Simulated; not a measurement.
# Energy of TiCo along a strain of the cell

System: TiCo (Pm-3m, 2 atoms in the cell).
Method: DFT PBEsol, scalar-relativistic, plane waves, PAW, spin-polarised.

The 7 runs differ only in the geometry, by a strain of the cell at fixed fractional positions. Against run 4, the strain is εzz = η. The structure derives from a Materials Project entry.

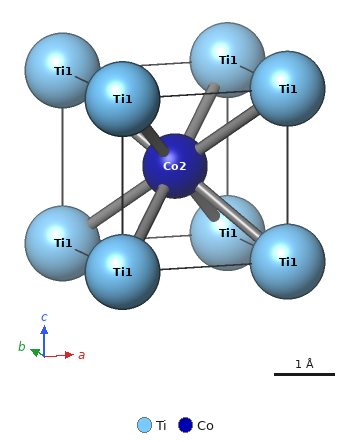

Figure 1. The structure of run 4 (ball-and-stick view of the cell of the calculation, seen slightly off an axis; atoms are numbered from 1 in the order of the input). An atom can appear more than once, as a periodic image.

**Input of run 4**
```yaml
crystal:
  lattice:
    - [2.9385074037, 0.0, 0.0]
    - [0.0, 2.9385074037, 0.0]
    - [0.0, 0.0, 2.9385074037]
  atoms:
    - { symbol: Ti, position: [0.0, 0.0, 0.0] }
    - { symbol: Co, position: [0.5, 0.5, 0.5], spin: 0.75 }
basis:
  ecutwfc: 420
kpoints:
  mp_grid: { grid: [18, 18, 18] }
hamiltonian:
  xc: pbesol
scf:
  occupations: { method: gaussian, width: 0.1 }
output:
  forces: true
  stress: true
  eigenvalues: true
  populations: true
magnetization:
  spin_polarized: true
```

Command:
```bash
dft run input.yaml --threads 1 --pin off --max-ram 2560MiB --backend cpu --events-out ev --progress --plain --runs-dir out
```

Lattice vectors (Å) and fractional positions of run 4:
```
   2.938507    0.000000    0.000000
   0.000000    2.938507    0.000000
   0.000000    0.000000    2.938507
Ti  0.000000  0.000000  0.000000
Co  0.500000  0.500000  0.500000
```

Run 3 differs from it as follows:
```diff
-    - [0.0, 0.0, 2.9385074037]
+    - [0.0, 0.0, 2.9091223297]
```

**Results, with one run withheld**

| run | strain parameter η (%) | free energy per atom, from the lowest run given (meV) | pressure (GPa) |
| --- | --- | --- | --- |
| 1 | −3.0000 | 9.65 | 5.97 |
| 2 | −2.0000 | 4.59 | 4.10 |
| 3 | −1.0000 | ? | ? |
| 4 | 0.0000 | 0.00 | 0.46 |
| 5 | 1.0000 | 0.65 | −1.36 |
| 6 | 2.0000 | 3.29 | −3.13 |
| 7 | 3.0000 | 7.78 | −4.86 |

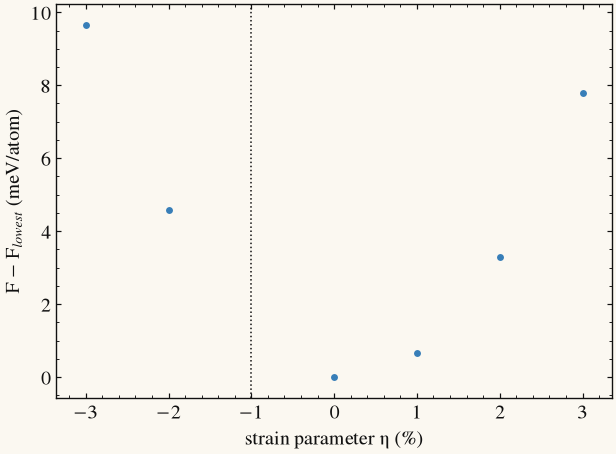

Figure 2. Free energy per atom of the runs given; the dotted line marks run 3.

Fit the runs given and predict run 3.

A cubic polynomial in the coordinate, fitted to the 6 runs given, misses them by at most 0.05 meV per atom. With x = η − 0.1667, it reads F = 0.0036377 − 0.01808 x + 0.96815 x² + 0.0032609 x³ (meV per atom). At run 3 it gives 1.34 meV per atom, and the run itself gives 1.36. The fit has its minimum at η = 0.1760 %.

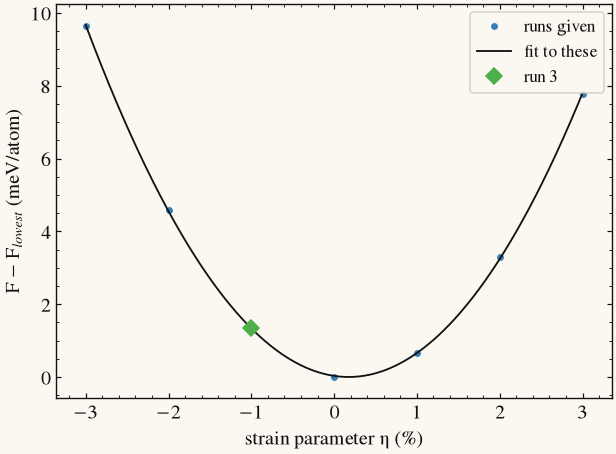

Figure 3. The fit and the withheld run.

**Output, shortened to warnings, some set-up lines, iterations and results (run 3)**
```
Basis set: ecut = 420 eV, 477 PW (Γ), exchange–correlation on 40×40×40 points (8 copies of the dense FFT grid, shifted against one another)
Symmetry: 16 space group operations
k-points: 550 of 5832
Initial density: superposition of atomic densities (chi_scale 0.1, normalization cell)
[...]
SCF iter   1: F=—  HF=-7567.747748 eV  |F-HF|=—  |Δ(HF+E_count)|=         —  Δρ=8.96e-2 (↑3.75e-2 ↓8.96e-2)  dr2=2.27e0  dr2_m=2.36e-1  M=0.895 μB ∫|m|=1.044 μB  β_m=0.30  …
SCF iter   2: F=—  HF=-7566.839905 eV  |F-HF|=—  |Δ(HF+E_count)|=   9.08e-1  Δρ=3.33e-2 (↑3.25e-2 ↓3.33e-2)  dr2=7.58e-1  dr2_m=9.22e-2  M=0.852 μB ∫|m|=1.004 μB  β_m=0.36  …
SCF iter   3: F=—  HF=-7567.310234 eV  |F-HF|=—  |Δ(HF+E_count)|=   4.70e-1  Δρ=2.89e-2 (↑8.61e-3 ↓2.89e-2)  dr2=9.91e-2  dr2_m=6.52e-2  M=0.877 μB ∫|m|=1.047 μB  β_m=0.37  …
SCF iter   4: F=—  HF=-7567.425681 eV  |F-HF|=—  |Δ(HF+E_count)|=   1.15e-1  Δρ=1.42e-2 (↑1.42e-2 ↓9.93e-3)  dr2=1.08e-1  dr2_m=4.49e-3  M=0.831 μB ∫|m|=0.982 μB  β_m=0.46  …
SCF iter   5: F=—  HF=-7567.597373 eV  |F-HF|=—  |Δ(HF+E_count)|=   1.72e-1  Δρ=1.66e-2 (↑1.01e-2 ↓1.66e-2)  dr2=1.51e-1  dr2_m=2.90e-3  M=0.786 μB ∫|m|=0.928 μB  β_m=0.73  …
SCF iter   6: F=—  HF=-7567.692684 eV  |F-HF|=—  |Δ(HF+E_count)|=   9.53e-2  Δρ=1.35e-2 (↑4.54e-3 ↓1.35e-2)  dr2=7.34e-2  dr2_m=5.10e-3  M=0.739 μB ∫|m|=0.867 μB  β_m=0.72  …
SCF iter   7: F=—  HF=-7567.713383 eV  |F-HF|=—  |Δ(HF+E_count)|=   2.07e-2  Δρ=8.52e-4 (↑8.52e-4 ↓6.10e-4)  dr2=2.32e-4  dr2_m=4.20e-5  M=0.717 μB ∫|m|=0.826 μB  β_m=0.86  …
SCF iter   8: F=—  HF=-7567.714350 eV  |F-HF|=—  |Δ(HF+E_count)|=   9.68e-4  Δρ=4.83e-4 (↑4.83e-4 ↓4.17e-4)  dr2=4.08e-6  dr2_m=4.53e-5  M=0.705 μB ∫|m|=0.807 μB  β_m=0.90  …
SCF iter   9: F=—  HF=-7567.714371 eV  |F-HF|=—  |Δ(HF+E_count)|=   2.01e-5  Δρ=1.39e-4 (↑1.05e-4 ↓1.39e-4)  dr2=3.47e-6  dr2_m=2.78e-6  M=0.700 μB ∫|m|=0.799 μB  β_m=0.91  …
SCF iter  10: F=—  HF=-7567.714372 eV  |F-HF|=—  |Δ(HF+E_count)|=   1.18e-6  Δρ=4.24e-5 (↑4.24e-5 ↓3.26e-5)  dr2=6.08e-7  dr2_m=7.03e-8  M=0.699 μB ∫|m|=0.797 μB  β_m=0.91  …
SCF iter  11: F=—  HF=-7567.714372 eV  |F-HF|=—  |Δ(HF+E_count)|=   1.21e-8  Δρ=2.20e-5 (↑7.33e-6 ↓2.20e-5)  dr2=7.51e-8  dr2_m=2.59e-8  M=0.700 μB ∫|m|=0.797 μB  β_m=0.82  …
SCF iter  12: F=—  HF=-7567.714372 eV  |F-HF|=—  |Δ(HF+E_count)|=   1.77e-8  Δρ=1.30e-5 (↑4.29e-6 ↓1.30e-5)  dr2=5.99e-8  dr2_m=5.42e-9  M=0.700 μB ∫|m|=0.798 μB  β_m=0.83  …
SCF iter  13: F=-7567.714372 eV  HF=-7567.714372 eV  |F-HF|=5.15e-8  |Δ(HF+E_count)|=   1.04e-9  Δρ=1.14e-5 (↑5.56e-6 ↓1.14e-5)  dr2=5.82e-8  dr2_m=2.36e-9  M=0.700 μB …
SCF 1 converged in 13 iterations: F = -7567.714372 eV  dr2 = 5.82e-8
the search or the solves at the SCF's close seem to have found levels that the self-consistency loop had missed (the run counts 1). By its estimate they hold under 1e-12 electrons; where the run keeps them, the occupations were computed again with them
SCF converged after 13 iterations
Magnetization: 0.6997 μB (14.8498 up, 14.1502 down)
Absolute magnetization: 0.8022 μB (∫|ρ↑−ρ↓|, with the PAW one-centre terms)
Spin contamination: 0.0359 ħ² per cell (⟨S²⟩ above its minimum at these occupations)
Per-site moments (μB) at R_I (Å): [(0.0030096595295853773, 1.0462516724676467), (0.7290841611484599, 1.0462516724676467)]
Free energy (F): -7567.714372 eV
Harris-Foulkes:  -7567.714372 eV  (|F-HF|=5.15e-8)
Internal energy: -7567.703668 eV  (E = F + TS)
E sigma→0 (E₀):  -7567.709020 eV
Entropy (-TS):   -0.010703 eV (-5.352 meV/atom)
Fermi energy:    17.675190 eV
--- Per-component energies (eV) ---
  E_band       = -373.460116
  E_kinetic    = 732.752522
  E_local      = -3772.874708  (includes V_loc(G=0)·N_el)
  E_nonlocal   = 463.037574
  E_hartree    = 1596.112158
  E_xc         = -256.724682
  E_vxc        = -329.045016  (∫ρ·V_xc dr)
  E_paw        = -2505.739982  (= ΣΔE_a)
  E_vpaw       = -659.569414  (= ΣTr[D̂ρ^β])
  E_aug_tail   = 0.000177  (compensation charges beyond the density's cutoff)
  E_ewald      = -3824.594531
  E_core_change = 0.327804  (= ΣΔE_core)
  E_smearing   = -0.010703  (= −TS)
  E_closure    = -0.000000  (closes the sum)
  Σ components = -7567.714372   (vs F -7567.714372, Δ=0.00e0)
--- Forces (eV/Å), atoms counted from 1 ---
  atom   1  Ti     0.00000000     0.00000000     0.00000000
  atom   2  Co     0.00000000    -0.00000000    -0.00000000
  max |Σ_I F_I| component: 2.04e-28 eV/Å
--- Stress (GPa, compression-positive) ---
        1.954573      -0.000000       0.000000
       -0.000000       1.954573      -0.000000
        0.000000      -0.000000       2.938829
  P = ⅓ Tr σ = 2.2827 GPa (22.827 kbar)
--- Löwdin populations: 2 sites ---
  site symbol       q [e]    m [muB]
     0     Ti     11.8373     0.0084
     1     Co     16.8220     0.7160
  spilling = 0.011749 (of n_electrons = 29.000000)
```

Cost: 7 timed runs behind this (PBEsol single point; inputs of 2 atoms) took 12 to 68 s of wall time each (median 59 s), on one thread of Intel Xeon 6975P-C (Granite Rapids) or Intel Xeon Platinum 8259CL (Skylake/Cascade Lake). The hosts were shared with other jobs. The program was a development build.
